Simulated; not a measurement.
**Al₆As₅Se (cell charge +1, with a compensating background) (cell with a defect): density, localisation and related maps**

The calculation's input:

```
crystal:
  lattice:
    - [0.0, 0.0, -6.6411715163]
    - [0.0, -7.0003498317, 0.0]
    - [-6.0624807896, 3.5001749158, 0.0]
  atoms:
    - { symbol: Al, position: [1.0087257503, 0.3333333333, 0.3333333333] }
    - { symbol: Al, position: [1.0006847782, 0.0, 0.6666666667] }
    - { symbol: Al, position: [1.0006847782, 0.6666666667, 0.0] }
    - { symbol: Al, position: [0.495695116, 0.3333333333, -0.0102249753] }
    - { symbol: Al, position: [0.495695116, -0.0102249753, 0.3333333333] }
    - { symbol: Al, position: [0.495695116, 0.676891642, 0.676891642] }
    - { symbol: Se, position: [0.6240287098, 0.3333333333, 0.3333333333] }
    - { symbol: As, position: [0.6271475089, 0.0, 0.6666666667] }
    - { symbol: As, position: [0.6271475089, 0.6666666667, 0.0] }
    - { symbol: As, position: [0.1228318726, 0.3333333333, -0.0007657827] }
    - { symbol: As, position: [0.1228318726, -0.0007657827, 0.3333333333] }
    - { symbol: As, position: [0.1228318726, 0.6674324493, 0.6674324493] }
  host:
    lattice:
      - [4.0416538597, 0.0, 0.0]
      - [-2.0208269299, 3.5001749158, 0.0]
      - [0.0, 0.0, 6.6411715163]
    atoms:
      - { symbol: Al, position: [0.3333333333, 0.6666666667, 0.0006951204] }
      - { symbol: Al, position: [0.6666666667, 0.3333333333, 0.5006951204] }
      - { symbol: As, position: [0.3333333333, 0.6666666667, 0.3753048796] }
      - { symbol: As, position: [0.6666666667, 0.3333333333, 0.8753048796] }
total_charge: 1
basis:
  ecutwfc: 420
  xc_grid: 2
kpoints:
  mp_grid: { grid: [2, 3, 3], shift: [0.5, 0.0, 0.0] }
hamiltonian:
  xc: pbe
scf:
  occupations: { method: gaussian, width: 0.01 }
output:
  forces: true
  stress: false
  eigenvalues: true
  charged_corrections:
    defect_position: [0.62469512, 0.33333333, 0.33333333]
    epsilon: [[11.246, 0.0, 0.0], [0.0, 11.246, 0.0], [0.0, 0.0, 12.0316]]
  write_density: true
  write_potential: true
  elf: true
  volumetric_format: npy
relax:
  adjacent_minimum: "off"
  f_tol: 0.025
  max_steps: 45
```

Launched as:

```sh
dft run input.yaml --threads 4 --pin off --max-ram 8192MiB --backend cpu --events-out ev --progress --plain --runs-dir out
```

The fields are those of the relaxed geometry.

These are results of an electronic-structure code, DFT PBE, scalar-relativistic, plane waves, PAW, not measurements.

The density is the valence pseudo-density of a PAW calculation; it isn't the true density close to the nuclei.

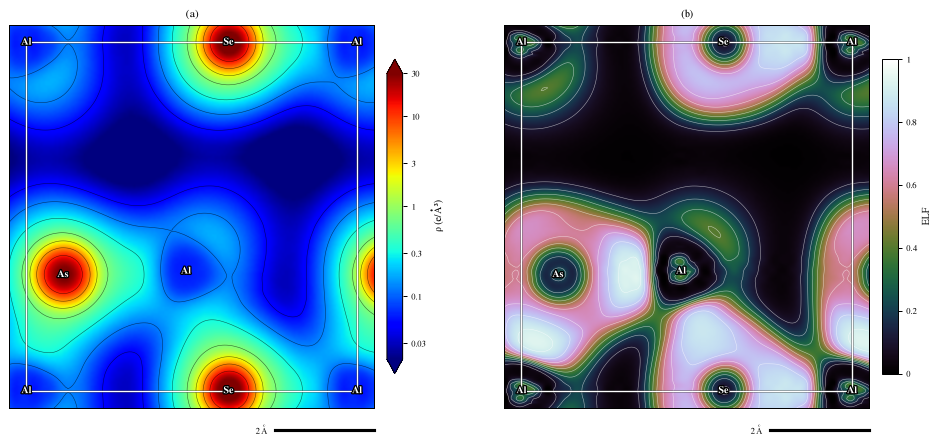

Figure 1. (a) valence electron density; (b) ELF on the (011̄) plane of the calculation cell.

Q: What does the map show?

A: The plane passes through Al, Se and As nuclei.
Al–As (2.45 Å): ρ is about 0.48 e/Å³ halfway; the ELF peaks at about 0.95 between the atoms: a shared electron pair.
Al–Se (2.56 Å): ρ is about 0.41 e/Å³ halfway; the ELF peaks at about 0.90 between the atoms (a polar covalent bond).
Between the atoms the lowest density in this plane is 0.01 e/Å³.

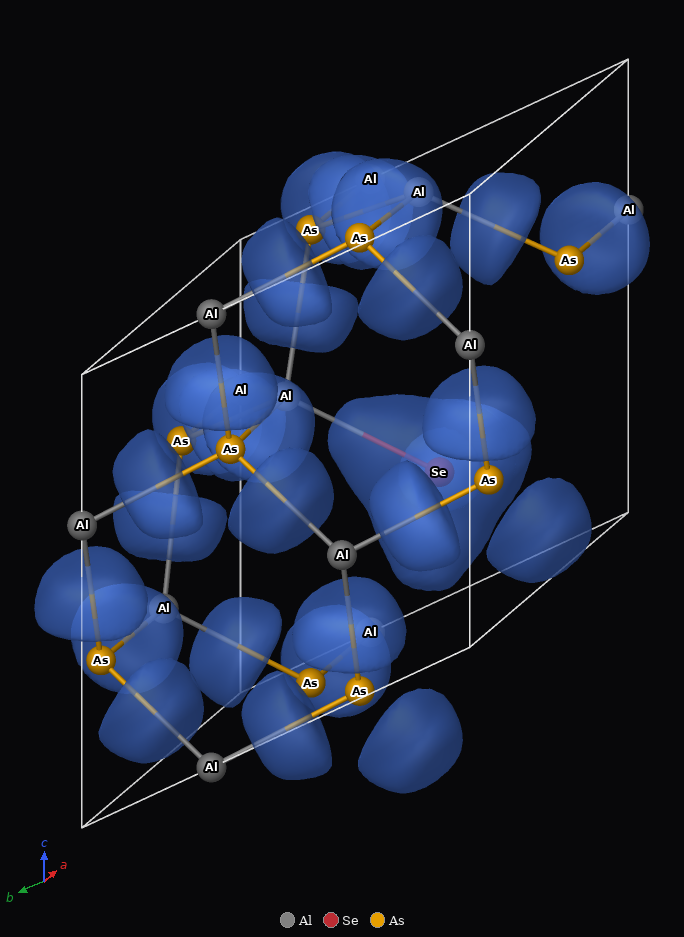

Figure 2. Isosurface of the ELF at 0.7 (blue), seen at an oblique angle. Core shells and regions of very low density are left out. Sticks mark near contacts.

Q: Where are the electrons localised?

A: The surface consists of 20 regions between bonded Al–As atoms (shared pairs) and one region on Se in which the atom's valence shell and bonds are merged, counted in one cell of 12 atoms. Regions shared between cells count once. Along the contacts the grid gives the following. Al–Se (2.55 Å): the ELF peaks at about 0.90 between the atoms (a shared but strongly polarised pair).

Q: Does the calculation give a band gap?

A: It is gapped, with a Kohn–Sham gap of 1.9 eV on the k-point mesh (the band edges may lie off the mesh, which would make the gap smaller).

Timing: the PBE relaxation behind this (12 atoms in its input) needed 16 s (wall time) on 4 threads of Arm Neoverse N1, with a peak memory of 0.68 GiB. The machine was shared, so the time is rough. The program was a development build.
